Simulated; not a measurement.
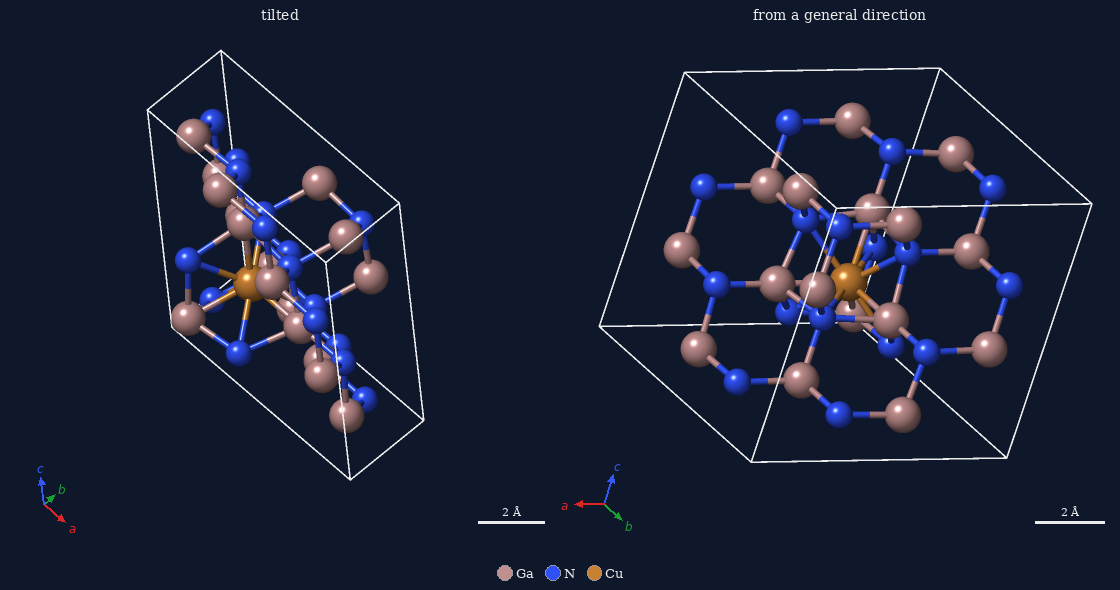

This ball-and-stick model is shown slightly off an axis and from a general direction. Atoms at the boundary of the supercell (the box) are drawn once for each face, edge or corner they touch. The host is GaN, in a cell of 32 sites, and the cell carries a charge of +1.

Where does the cell differ from the host, and how?

Answer. An interstitial copper atom. It is bonded to six N and four Ga (about 2.3 Å to N, 2.2 Å to Ga).

Level of theory: DFT PBE, scalar-relativistic, plane waves, PAW. Settings were plane-wave cutoff 420 eV, a 2×2×2 sampling of the Brillouin zone, Gaussian smearing of 0.01 eV, collinear spins.

Is there a net spin in the supercell?

Answer. No net moment in this solution.

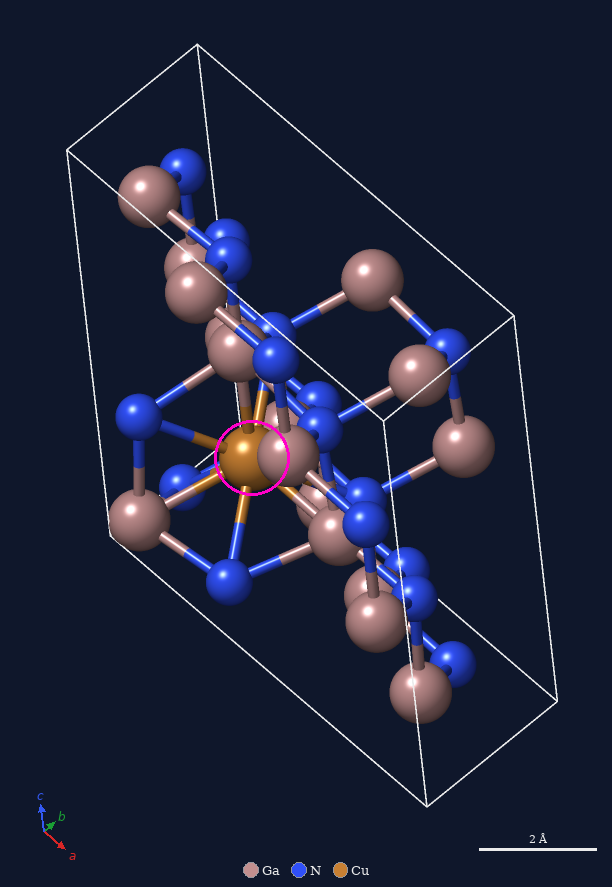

The same cell with a ring at the defect's site.

The atoms were relaxed in the host's cell with DFT PBE, scalar-relativistic, plane waves, PAW.

The PBE relaxation behind this (33 atoms in its input) needed 43 s of wall time on 4 threads of Intel Xeon 6975P-C (Granite Rapids), with a peak memory of 1.8 GiB. The machine was shared with other jobs. The program was a development build.
